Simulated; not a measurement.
# VInO$_{4}$: geometry relaxation (part 1 of 3)

System: VInO$_{4}$ (Cmcm, 12 atoms in the cell).
Method: DFT PBE, scalar-relativistic, plane waves, PAW, no spin polarisation.

The structure derives from an entry of the Crystallography Open Database.

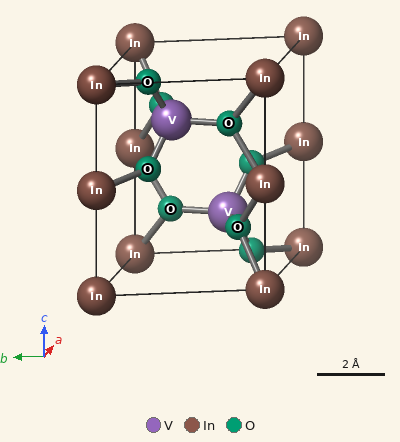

Fig. 1: The starting structure (ball-and-stick view of the cell of the calculation, seen at an oblique angle). Near neighbours in the crystal (not all of them lie inside the picture): V has 4 O at 1.67 to 1.79 Å; In has 6 O at 2.16 Å; O has 1 In at 2.16 Å and 1 V at 1.67 Å; O has 2 In at 2.16 Å and 1 V at 1.79 Å.

### Input file
```yaml
crystal:
  lattice:
    - [2.8825, -4.271, 0.0]
    - [2.8825, 4.271, 0.0]
    - [0.0, 0.0, 6.592]
  atoms:
    - { symbol: V, position: [0.63742, 0.36258, 0.25] }
    - { symbol: V, position: [0.36258, 0.63742, 0.75] }
    - { symbol: In, position: [0.0, 0.0, 0.0] }
    - { symbol: In, position: [0.0, 0.0, 0.5] }
    - { symbol: O, position: [0.7497, 0.2503, 0.0434] }
    - { symbol: O, position: [0.2503, 0.7497, 0.5434] }
    - { symbol: O, position: [0.2503, 0.7497, 0.9566] }
    - { symbol: O, position: [0.7497, 0.2503, 0.4566] }
    - { symbol: O, position: [0.7806, 0.738, 0.25] }
    - { symbol: O, position: [0.2194, 0.262, 0.75] }
    - { symbol: O, position: [0.738, 0.7806, 0.75] }
    - { symbol: O, position: [0.262, 0.2194, 0.25] }
basis:
  ecutwfc: 420
kpoints:
  mp_grid: { grid: [6, 6, 4] }
hamiltonian:
  xc: pbe
scf:
  occupations: { method: gaussian, width: 0.02 }
output:
  forces: true
  stress: true
  eigenvalues: true
  write_density: true
  write_potential: true
  elf: true
  volumetric_format: npy
relax:
  adjacent_minimum: "off"
  f_tol: 0.005
  max_steps: 80
  cell: { stress_tol: 0.05 }
```

Hardware: 8 threads of Intel Xeon @ 2.50GHz (Skylake/Cascade Lake), 189 GiB of memory available, shared host.

Launch command:
```bash
dft run input.yaml --threads 8 --pin off --max-ram 22528MiB --backend cpu --events-out ev --progress --plain --runs-dir out
```

### Output
```
Engine: dft, x86_64-unknown-linux-gnu
Pseudopotentials: kind: paw
Pseudopotential: V, paw, valence charge 13, recommended cutoff 420 eV (normal), V.paw
Pseudopotential: In, paw, valence charge 13, recommended cutoff 420 eV (normal), In.paw
Pseudopotential: O, paw, valence charge 6, recommended cutoff 420 eV (normal), O.paw
Functional definition: PBE
  parameter kappa = 0.804
  parameter beta = 0.06672455060314922
  exchange = pbe_x(kappa = kappa, mu = beta*pi^2/3)
  correlation = pbe_c(beta = beta)
Crystal: 12 atoms, lattice volume = 162.310 Å³
Basis set: ecut = 420 eV, 3165 PW (Γ), exchange–correlation on 72×72×90 points (8 copies of the dense FFT grid, shifted against one another)
Bands: 62, of which v1, the nominal top of the filled ones, is band 50 counted from 1 (49 counted from 0)
Symmetry: 8 space group operations
Space group: Cmcm (ITA 63), of the structure as read, at distance tolerance 5.5e-5 Å
k-points: 39 of 144
Non-local potential: V, projectors of the file, l = 0: 3, l = 1: 2, l = 2: 3, l = 3: 1
Non-local potential: In, projectors of the file, l = 0: 2, l = 1: 2, l = 2: 2, l = 3: 2
Non-local potential: O, projectors of the file, l = 0: 2, l = 1: 2, l = 2: 1
PAW form: soft (Blöchl's): semilocal exchange-correlation on the pseudo side does not see the compensation charge
PAW one-centre angular grid: V, 590 points (default); XC on 64 Gauss nodes
PAW one-centre angular grid: In, 590 points (default); XC on 64 Gauss nodes
PAW one-centre angular grid: O, 110 points (default); XC on 64 Gauss nodes
Initial density: superposition of atomic densities (neutral atoms: chi_scale 0, normalization atom), corrected by the library's trained network
Initial wavefunctions: pseudopotential atomic-orbital guess
Functional: x = pbe(κ = 0.804, μ = 0.2195149727645171), c = pbe(β = 0.06672455060314922)
SCF iter   1: F=—  HF=-21564.801514 eV  |F-HF|=—  |Δ(HF+E_count)|=         —  Δρ=2.10e-3  dr2=3.95e-3  ethr=1.77e-3  ⟨swp⟩=6.0  Hψ=8503  notcnv=0  defer=1
preconditioner: auto → Resta (q_TF=auto, 2.517 Å⁻¹)  ε∞=5.9  [insulator: Δε(μ)=3.107 eV  Ē_g=12.031 eV  σ=0.020 eV  W_gap=1.00  n_scr=44 (ndim 8)  ℏωp=26.7 eV  f_vac=0.111  D(μ)=0.00/eV (n_scr^D=0)  ε∞_Penn≈5.9]
SCF iter   2: F=—  HF=-21564.804867 eV  |F-HF|=—  |Δ(HF+E_count)|=   3.35e-3  Δρ=1.17e-3  dr2=1.12e-3  ethr=3.95e-6  ⟨swp⟩=2.1  Hψ=4645  notcnv=0  defer=173
SCF iter   3: F=—  HF=-21564.806019 eV  |F-HF|=—  |Δ(HF+E_count)|=   1.15e-3  Δρ=1.17e-3  dr2=2.70e-3  ethr=1.12e-6  ⟨swp⟩=2.0  Hψ=4300  notcnv=0  defer=173  recentre
SCF iter   4: F=—  HF=-21564.805755 eV  |F-HF|=—  |Δ(HF+E_count)|=   2.64e-4  Δρ=2.59e-4  dr2=1.07e-4  ethr=1.12e-6  ⟨swp⟩=2.0  Hψ=3286  notcnv=0  defer=173
SCF iter   5: F=—  HF=-21564.805750 eV  |F-HF|=—  |Δ(HF+E_count)|=   5.35e-6  Δρ=7.45e-5  dr2=8.92e-6  ethr=1.07e-7  ⟨swp⟩=2.0  Hψ=2829  notcnv=0  defer=173
SCF iter   6: F=—  HF=-21564.805912 eV  |F-HF|=—  |Δ(HF+E_count)|=   1.62e-4  Δρ=4.23e-5  dr2=2.85e-6  ethr=8.92e-9  ⟨swp⟩=2.0  Hψ=3863  notcnv=0  defer=173
SCF iter   7: F=—  HF=-21564.805912 eV  |F-HF|=—  |Δ(HF+E_count)|=   1.93e-7  Δρ=1.49e-5  dr2=3.15e-7  ethr=2.85e-9  ⟨swp⟩=2.0  Hψ=3085  notcnv=0  defer=173
SCF iter   8: F=-21564.805913 eV  HF=-21564.805913 eV  |F-HF|=3.96e-8  |Δ(HF+E_count)|=   2.72e-7  Δρ=3.77e-6  dr2=2.60e-8  ethr=1.00e-10  ⟨swp⟩=12.7  Hψ=16177  notcnv=0
SCF 1 converged in 8 iterations: F = -21564.805913 eV  dr2 = 2.60e-8
  greatest PAW one-centre occupation: 1.000 electrons in one spin orbital (limit 2), on the V atom at site 1 (counted from 0), in its partial waves of l = 0
relax step   1: F+E_penalty+E_count = -21564.80591256 eV  Δ(F+E_penalty+E_count) = +0.000e0 eV  max|allowed force component| = 4.726e-1 eV/Å  Δτ_max = 0.0000 Å  P = +3.573 GPa  Ω = 162.310 Å³  (8 SCF iters, dr2 threshold 1.00e-7 eV, accepted)
Crystal: 12 atoms, lattice volume = 169.222 Å³
Basis set: ecut = 420 eV, 3317 PW (Γ), exchange–correlation on 72×72×90 points (8 copies of the dense FFT grid, shifted against one another)
Initial density: handed on by an earlier stage of this run
Initial wavefunctions: those handed on with the density
iter 1 solved again at ethr=6.86e-5 eV; its pass at ethr=3.10e-3 eV (dr2=6.86e-2 eV) is discarded
SCF iter   1: F=—  HF=-21564.881613 eV  |F-HF|=—  |Δ(HF+E_count)|=         —  Δρ=7.35e-3  dr2=6.75e-2  ethr=6.86e-5  ⟨swp⟩=2.1  Hψ=10275  notcnv=0
preconditioner: auto → Resta (q_TF=auto, 2.499 Å⁻¹)  ε∞=5.8  [insulator: Δε(μ)=2.970 eV  Ē_g=11.929 eV  σ=0.020 eV  W_gap=1.00  n_scr=44 (ndim 8)  ℏωp=26.2 eV  f_vac=0.141  D(μ)=0.00/eV (n_scr^D=0)  ε∞_Penn≈5.8]
SCF iter   2: F=—  HF=-21564.873025 eV  |F-HF|=—  |Δ(HF+E_count)|=   8.59e-3  Δρ=4.14e-3  dr2=2.44e-2  ethr=6.75e-5  ⟨swp⟩=2.1  Hψ=4480  notcnv=0
SCF iter   3: F=—  HF=-21564.871425 eV  |F-HF|=—  |Δ(HF+E_count)|=   1.60e-3  Δρ=2.73e-3  dr2=1.13e-2  ethr=2.44e-5  ⟨swp⟩=2.4  Hψ=4088  notcnv=0
SCF iter   4: F=—  HF=-21564.870929 eV  |F-HF|=—  |Δ(HF+E_count)|=   4.96e-4  Δρ=1.52e-3  dr2=4.08e-3  ethr=1.13e-5  ⟨swp⟩=2.5  Hψ=3995  notcnv=0
SCF iter   5: F=—  HF=-21564.870605 eV  |F-HF|=—  |Δ(HF+E_count)|=   3.24e-4  Δρ=3.67e-4  dr2=3.34e-4  ethr=4.08e-6  ⟨swp⟩=2.0  Hψ=3770  notcnv=0
SCF iter   6: F=—  HF=-21564.871030 eV  |F-HF|=—  |Δ(HF+E_count)|=   4.25e-4  Δρ=1.34e-4  dr2=3.82e-5  ethr=3.34e-7  ⟨swp⟩=2.0  Hψ=3174  notcnv=0
SCF iter   7: F=—  HF=-21564.871065 eV  |F-HF|=—  |Δ(HF+E_count)|=   3.50e-5  Δρ=3.99e-5  dr2=4.13e-6  ethr=3.82e-8  ⟨swp⟩=2.0  Hψ=3298  notcnv=0
SCF iter   8: F=-21564.871069 eV  HF=-21564.871068 eV  |F-HF|=5.45e-7  |Δ(HF+E_count)|=   3.59e-6  Δρ=1.54e-5  dr2=5.47e-7  ethr=1.20e-9  ⟨swp⟩=10.5  Hψ=18663  notcnv=0
SCF 2 converged in 8 iterations: F = -21564.871069 eV  dr2 = 5.47e-7
  Residual-converged pass: ⟨swp⟩=1.0  Hψ=2574  notcnv=0  max |occ|·‖R‖ = 7.0e-9 eV (tolerance 1.0e-8 eV)  dr2=5.47e-7  dr2_onsite=1.66e-8  max |Δocc| = 0.0e0
relax step   2: F+E_penalty+E_count = -21564.87106891 eV  Δ(F+E_penalty+E_count) = -6.516e-2 eV  max|allowed force component| = 1.137e-1 eV/Å  Δτ_max = 0.0510 Å  P = -0.265 GPa  Ω = 169.222 Å³  energy of the carried Pulay correction = -2.731e-2 eV  (8 SCF iters, dr2 threshold 1.20e-6 eV, accepted)
Crystal: 12 atoms, lattice volume = 169.011 Å³
iter 1 solved again at ethr=1.01e-6 eV; its pass at ethr=3.10e-3 eV (dr2=1.01e-3 eV) is discarded
SCF iter   1: F=—  HF=-21564.874444 eV  |F-HF|=—  |Δ(HF+E_count)|=         —  Δρ=8.75e-4  dr2=1.02e-3  ethr=1.01e-6  ⟨swp⟩=2.7  Hψ=8929  notcnv=0
preconditioner: auto → Resta (q_TF=auto, 2.500 Å⁻¹)  ε∞=5.8  [insulator: Δε(μ)=3.018 eV  Ē_g=11.981 eV  σ=0.020 eV  W_gap=1.00  n_scr=44 (ndim 8)  ℏωp=26.2 eV  f_vac=0.131  D(μ)=0.00/eV (n_scr^D=0)  ε∞_Penn≈5.8]
SCF iter   2: F=—  HF=-21564.874397 eV  |F-HF|=—  |Δ(HF+E_count)|=   4.66e-5  Δρ=6.99e-4  dr2=8.22e-4  ethr=1.01e-6  ⟨swp⟩=2.0  Hψ=3889  notcnv=0
SCF iter   3: F=—  HF=-21564.874604 eV  |F-HF|=—  |Δ(HF+E_count)|=   2.07e-4  Δρ=2.85e-4  dr2=8.96e-5  ethr=8.22e-7  ⟨swp⟩=1.3  Hψ=2434  notcnv=0
SCF iter   4: F=—  HF=-21564.874597 eV  |F-HF|=—  |Δ(HF+E_count)|=   6.43e-6  Δρ=1.35e-4  dr2=2.50e-5  ethr=8.96e-8  ⟨swp⟩=2.6  Hψ=3988  notcnv=0
SCF iter   5: F=—  HF=-21564.874594 eV  |F-HF|=—  |Δ(HF+E_count)|=   3.12e-6  Δρ=2.65e-5  dr2=1.15e-6  ethr=2.50e-8  ⟨swp⟩=2.4  Hψ=4137  notcnv=0
SCF iter   6: F=-21564.874595 eV  HF=-21564.874595 eV  |F-HF|=1.10e-7  |Δ(HF+E_count)|=   3.20e-7  Δρ=1.03e-5  dr2=1.46e-7  ethr=8.93e-10  ⟨swp⟩=9.4  Hψ=16567  notcnv=0
SCF 3 converged in 6 iterations: F = -21564.874595 eV  dr2 = 1.46e-7
relax step   3: F+E_penalty+E_count = -21564.87459474 eV  Δ(F+E_penalty+E_count) = -3.526e-3 eV  max|allowed force component| = 1.032e-1 eV/Å  Δτ_max = 0.0050 Å  P = -0.104 GPa  Ω = 169.011 Å³  energy of the carried Pulay correction = -2.649e-2 eV  (6 SCF iters, dr2 threshold 8.93e-7 eV, accepted)
Crystal: 12 atoms, lattice volume = 169.046 Å³
Basis set: ecut = 420 eV, 3321 PW (Γ), exchange–correlation on 72×72×90 points (8 copies of the dense FFT grid, shifted against one another)
iter 1 solved again at ethr=8.99e-6 eV; its pass at ethr=3.10e-3 eV (dr2=8.99e-3 eV) is discarded
SCF iter   1: F=—  HF=-21564.863239 eV  |F-HF|=—  |Δ(HF+E_count)|=         —  Δρ=2.50e-3  dr2=9.34e-3  ethr=8.99e-6  ⟨swp⟩=2.0  Hψ=9558  notcnv=0
preconditioner: auto → Resta (q_TF=auto, 2.500 Å⁻¹)  ε∞=5.8  [insulator: Δε(μ)=2.998 eV  Ē_g=11.947 eV  σ=0.020 eV  W_gap=1.00  n_scr=44 (ndim 8)  ℏωp=26.2 eV  f_vac=0.131  D(μ)=0.00/eV (n_scr^D=0)  ε∞_Penn≈5.8]
SCF iter   2: F=—  HF=-21564.862114 eV  |F-HF|=—  |Δ(HF+E_count)|=   1.13e-3  Δρ=1.96e-3  dr2=6.17e-3  ethr=8.99e-6  ⟨swp⟩=2.1  Hψ=3745  notcnv=0
SCF iter   3: F=—  HF=-21564.861514 eV  |F-HF|=—  |Δ(HF+E_count)|=   5.99e-4  Δρ=1.19e-3  dr2=2.61e-3  ethr=6.17e-6  ⟨swp⟩=2.1  Hψ=3769  notcnv=0
SCF iter   4: F=—  HF=-21564.861151 eV  |F-HF|=—  |Δ(HF+E_count)|=   3.63e-4  Δρ=4.56e-4  dr2=4.83e-4  ethr=2.61e-6  ⟨swp⟩=1.4  Hψ=2449  notcnv=0
SCF iter   5: F=—  HF=-21564.861336 eV  |F-HF|=—  |Δ(HF+E_count)|=   1.84e-4  Δρ=1.35e-4  dr2=4.72e-5  ethr=4.83e-7  ⟨swp⟩=1.9  Hψ=2993  notcnv=0
SCF iter   6: F=—  HF=-21564.861333 eV  |F-HF|=—  |Δ(HF+E_count)|=   2.67e-6  Δρ=4.20e-5  dr2=4.49e-6  ethr=4.72e-8  ⟨swp⟩=2.5  Hψ=3922  notcnv=0
SCF iter   7: F=-21564.861334 eV  HF=-21564.861334 eV  |F-HF|=2.30e-7  |Δ(HF+E_count)|=   1.07e-6  Δρ=1.20e-5  dr2=3.49e-7  ethr=6.66e-10  ⟨swp⟩=7.5  Hψ=17155  notcnv=0
SCF 4 converged in 7 iterations: F = -21564.861334 eV  dr2 = 3.49e-7
relax step   4: F+E_penalty+E_count = -21564.86133418 eV  Δ(F+E_penalty+E_count) = +1.326e-2 eV  max|allowed force component| = 7.734e-1 eV/Å  Δτ_max = 0.0121 Å  P = -0.704 GPa  Ω = 169.046 Å³  energy of the carried Pulay correction = -2.662e-2 eV  (7 SCF iters, dr2 threshold 6.66e-7 eV, rejected (line search))
Crystal: 12 atoms, lattice volume = 168.882 Å³
iter 1 solved again at ethr=3.68e-6 eV; its pass at ethr=3.10e-3 eV (dr2=3.68e-3 eV) is discarded
SCF iter   1: F=—  HF=-21564.877765 eV  |F-HF|=—  |Δ(HF+E_count)|=         —  Δρ=1.79e-3  dr2=3.94e-3  ethr=3.68e-6  ⟨swp⟩=2.2  Hψ=9534  notcnv=0
preconditioner: auto → Resta (q_TF=auto, 2.500 Å⁻¹)  ε∞=5.8  [insulator: Δε(μ)=3.010 eV  Ē_g=11.979 eV  σ=0.020 eV  W_gap=1.00  n_scr=44 (ndim 8)  ℏωp=26.2 eV  f_vac=0.131  D(μ)=0.00/eV (n_scr^D=0)  ε∞_Penn≈5.8]
SCF iter   2: F=—  HF=-21564.877062 eV  |F-HF|=—  |Δ(HF+E_count)|=   7.03e-4  Δρ=1.12e-3  dr2=1.87e-3  ethr=3.68e-6  ⟨swp⟩=2.6  Hψ=4304  notcnv=0
SCF iter   3: F=—  HF=-21564.876986 eV  |F-HF|=—  |Δ(HF+E_count)|=   7.62e-5  Δρ=1.08e-3  dr2=2.34e-3  ethr=1.87e-6  ⟨swp⟩=2.0  Hψ=4281  notcnv=0
SCF iter   4: F=—  HF=-21564.876665 eV  |F-HF|=—  |Δ(HF+E_count)|=   3.21e-4  Δρ=1.61e-4  dr2=4.96e-5  ethr=1.87e-6  ⟨swp⟩=2.0  Hψ=2807  notcnv=0
SCF iter   5: F=—  HF=-21564.876952 eV  |F-HF|=—  |Δ(HF+E_count)|=   2.87e-4  Δρ=5.40e-5  dr2=5.01e-6  ethr=4.96e-8  ⟨swp⟩=2.5  Hψ=3956  notcnv=0
SCF iter   6: F=—  HF=-21564.876945 eV  |F-HF|=—  |Δ(HF+E_count)|=   6.97e-6  Δρ=2.12e-5  dr2=8.70e-7  ethr=5.01e-9  ⟨swp⟩=2.0  Hψ=3350  notcnv=0
SCF iter   7: F=—  HF=-21564.876945 eV  |F-HF|=—  |Δ(HF+E_count)|=   2.59e-7  Δρ=1.83e-5  dr2=5.74e-7  ethr=8.70e-10  ⟨swp⟩=2.0  Hψ=3951  notcnv=0
SCF iter   8: F=—  HF=-21564.876945 eV  |F-HF|=—  |Δ(HF+E_count)|=   1.48e-8  Δρ=3.45e-6  dr2=3.54e-8  ethr=5.74e-10  ⟨swp⟩=2.3  Hψ=3408  notcnv=0
SCF iter   9: F=—  HF=-21564.876945 eV  |F-HF|=—  |Δ(HF+E_count)|=   3.86e-8  Δρ=1.05e-6  dr2=3.47e-9  ethr=3.54e-11  ⟨swp⟩=2.0  Hψ=3299  notcnv=0
SCF iter  10: F=—  HF=-21564.876945 eV  |F-HF|=—  |Δ(HF+E_count)|=   5.98e-9  Δρ=4.56e-7  dr2=3.75e-10  ethr=3.47e-12  ⟨swp⟩=2.0  Hψ=3350  notcnv=0
SCF iter  11: F=-21564.876945 eV  HF=-21564.876945 eV  |F-HF|=7.28e-12  |Δ(HF+E_count)|=  2.91e-10  Δρ=1.49e-7  dr2=3.32e-11  ethr=1.00e-12  ⟨swp⟩=6.1  Hψ=11035  notcnv=0
SCF 5 converged in 11 iterations: F = -21564.876945 eV  dr2 = 3.32e-11
relax step   5: F+E_penalty+E_count = -21564.87694548 eV  Δ(F+E_penalty+E_count) = -2.351e-3 eV  max|allowed force component| = 1.838e-2 eV/Å  Δτ_max = 0.0059 Å  P = +0.010 GPa  Ω = 168.882 Å³  energy of the carried Pulay correction = -2.599e-2 eV  (11 SCF iters, accepted)
Crystal: 12 atoms, lattice volume = 169.047 Å³
iter 1 solved again at ethr=9.55e-7 eV; its pass at ethr=3.10e-3 eV (dr2=9.55e-4 eV) is discarded
SCF iter   1: F=—  HF=-21564.876362 eV  |F-HF|=—  |Δ(HF+E_count)|=         —  Δρ=9.15e-4  dr2=9.76e-4  ethr=9.55e-7  ⟨swp⟩=2.0  Hψ=9861  notcnv=0
preconditioner: auto → Resta (q_TF=auto, 2.500 Å⁻¹)  ε∞=5.8  [insulator: Δε(μ)=3.017 eV  Ē_g=11.981 eV  σ=0.020 eV  W_gap=1.00  n_scr=44 (ndim 8)  ℏωp=26.2 eV  f_vac=0.133  D(μ)=0.00/eV (n_scr^D=0)  ε∞_Penn≈5.8]
SCF iter   2: F=—  HF=-21564.876319 eV  |F-HF|=—  |Δ(HF+E_count)|=   4.31e-5  Δρ=6.48e-4  dr2=5.70e-4  ethr=9.55e-7  ⟨swp⟩=2.0  Hψ=3811  notcnv=0
SCF iter   3: F=—  HF=-21564.876262 eV  |F-HF|=—  |Δ(HF+E_count)|=   5.70e-5  Δρ=3.48e-4  dr2=1.42e-4  ethr=5.70e-7  ⟨swp⟩=2.4  Hψ=3890  notcnv=0
SCF iter   4: F=—  HF=-21564.876258 eV  |F-HF|=—  |Δ(HF+E_count)|=   4.38e-6  Δρ=1.75e-4  dr2=3.93e-5  ethr=1.42e-7  ⟨swp⟩=1.6  Hψ=3060  notcnv=0
SCF iter   5: F=—  HF=-21564.876515 eV  |F-HF|=—  |Δ(HF+E_count)|=   2.57e-4  Δρ=3.23e-5  dr2=1.77e-6  ethr=3.93e-8  ⟨swp⟩=2.3  Hψ=3695  notcnv=0
SCF iter   6: F=—  HF=-21564.876516 eV  |F-HF|=—  |Δ(HF+E_count)|=   1.10e-6  Δρ=7.92e-6  dr2=1.10e-7  ethr=1.77e-9  ⟨swp⟩=2.0  Hψ=3260  notcnv=0
SCF iter   7: F=-21564.876516 eV  HF=-21564.876516 eV  |F-HF|=9.12e-9  |Δ(HF+E_count)|=   6.58e-8  Δρ=2.49e-6  dr2=9.07e-9  ethr=2.32e-11  ⟨swp⟩=7.9  Hψ=14175  notcnv=0
SCF 6 converged in 7 iterations: F = -21564.876516 eV  dr2 = 9.07e-9
relax step   6: F+E_penalty+E_count = -21564.87651592 eV  Δ(F+E_penalty+E_count) = +4.296e-4 eV  max|allowed force component| = 1.065e-2 eV/Å  Δτ_max = 0.0055 Å  P = -0.014 GPa  Ω = 169.047 Å³  energy of the carried Pulay correction = -2.663e-2 eV  (7 SCF iters, dr2 threshold 2.32e-8 eV, accepted)
Crystal: 12 atoms, lattice volume = 169.031 Å³
iter 1 solved again at ethr=1.18e-8 eV; its pass at ethr=3.10e-3 eV (dr2=1.18e-5 eV) is discarded
```

Time and hardware: the PBE cell relaxation behind this (12 atoms in its input) took 1.7 min of wall time on 8 threads of Intel Xeon at 2.5 GHz (Skylake/Cascade Lake). The machine was shared, so the time is rough. The program was a development build.
